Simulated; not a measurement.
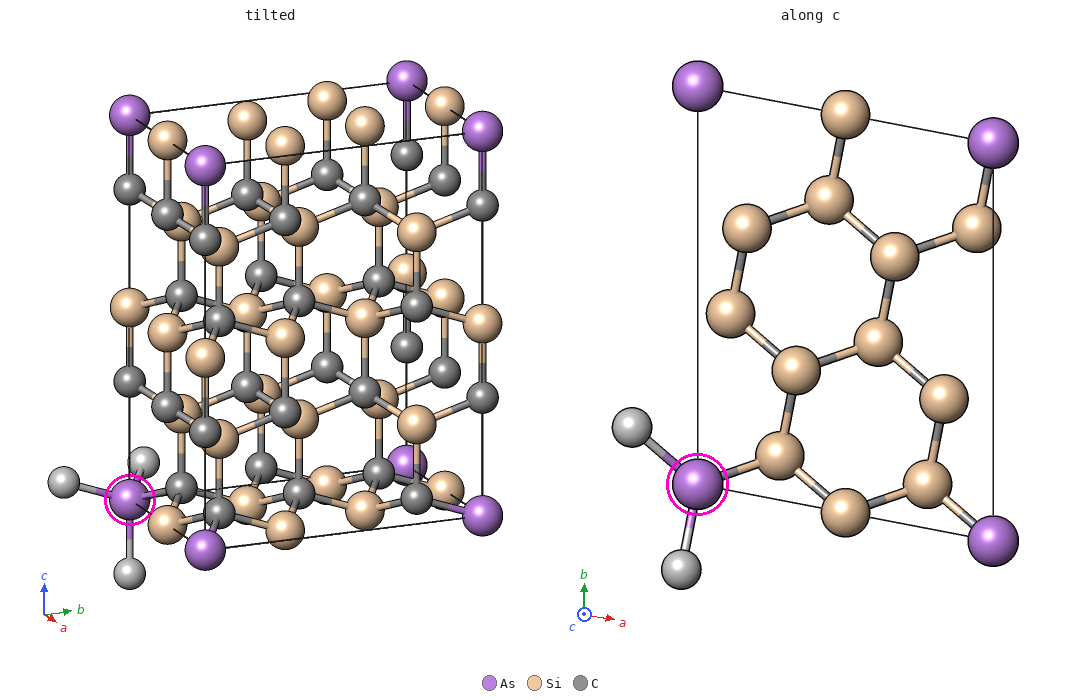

The figure gives a ball-and-stick picture of the atoms, viewed slightly off an axis and along the c axis. The frame is the cell (the run's own, in a reduced setting); atoms at its boundary are shown with their periodic copies. The neighbours of the ringed atom that lie outside the box are added in fainter colours.

The cell is given by a = 6.15 Å, b = 8.14 Å, c = 10.10 Å, α = 90.00°, β = 90.00°, γ = 100.89°.

Bonding distances used: As–C up to 2.26 Å, C–Si up to 2.17 Å (cut-off distances).

The composition is Si23AsC24.

What surrounds each Si atom?

Four C in a tetrahedral arrangement at about 1.9 Å.

Name the atom inside the ring and give its neighbours.

It is the only arsenic atom in the cell, bonded to four C in a tetrahedral arrangement at about 1.9 Å.

Describe the bonded network.

The bonds build a three-dimensional framework.

It goes back to a structure as deposited in the Crystallography Open Database, repeated into a supercell with a point defect put in. Earlier steps of the study may have refined or changed the cell and positions. It was run through an electronic-structure code as a DFT input.

At this level of theory the cell isn't at rest (compressed, at 6 GPa and force components up to 1.2 eV/Å), so its distances can differ from those at equilibrium, the more so the softer the solid.

Time and hardware: the run behind this (48 atoms in its input) needed 3.3 min on one thread of Arm Neoverse V1, with a peak memory of 1.3 GiB. Command: `dft run input.yaml --threads 1 --pin off --max-ram 3072MiB --backend cpu --events-out ev --progress --plain --runs-dir out`. The host was shared, and the program was a development build.
